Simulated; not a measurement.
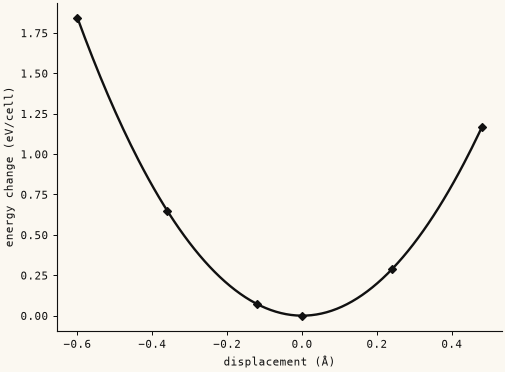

The figure shows the energy change against displacement for TiAl₃, space group Pm-3m (No. 221).

Structure:
```xyz
4
Lattice="3.9557 0.0000 0.0000 0.0000 3.9557 0.0000 0.0000 0.0000 3.9557" Properties=species:S:1:pos:R:3 pbc="T T T"
Ti    0.0000    0.0000    0.0000
Al    1.9778    1.9778    0.0000
Al    1.9778    0.0000    1.9778
Al    0.0000    1.9778    1.9778
```

Computed with an electronic-structure code: one atom of a crystal moved along a line, all else fixed, by plane-wave density functional theory with PAW datasets, free energies less that of the undisturbed cell, pressure positive in compression; scalar-relativistic. Level: r2SCAN, no spin polarisation.

| setting | value |
| --- | --- |
| wave cutoff | 500 eV |
| k mesh | 12×12×12 |
| occupations | Gaussian |
| smearing width | 0.15 eV |
| k shift | (0, 0, 0) (mesh steps) |
| start | relaxed |
| moved atom | 1 |
| direction | (−1, 0, 0) (Cartesian unit vector) |

From this curve and the settings, what does the calculation give for the force along the direction (sum over moved atoms) and pressure at the same points?

The force along the direction (sum over moved atoms) falls from 6.3 eV/Å at displacement −0.60 Å to −5.0 eV/Å at 0.48 Å, and changes sign near 0.00 Å. The pressure goes from 11.4 GPa at displacement −0.60 Å to 7.5 GPa at 0.48 Å, not monotonically, with a low of 0.0 GPa at 0.00 Å.

```tsv
displacement (Å)	force along the direction (sum over moved atoms) (eV/Å)	pressure (GPa)
-0.60	6.3	11.4
-0.36	3.6	4.3
-0.12	1.2	0.5
0.00	0.0	0.0
0.24	-2.4	2.0
0.48	-5.0	7.5
```

Time and hardware: 6 of the runs behind this (r2SCAN single point; inputs of 4 atoms) took 18 to 85 s of wall time each (median 67 s), on one thread of Intel Xeon at 2.5 GHz (Skylake/Cascade Lake). Launch command: `dft run input.yaml --threads 1 --pin off --max-ram 2560MiB --backend cpu --events-out ev --progress --plain --runs-dir out`. The hosts were shared, so the times are rough. The program was a development build.
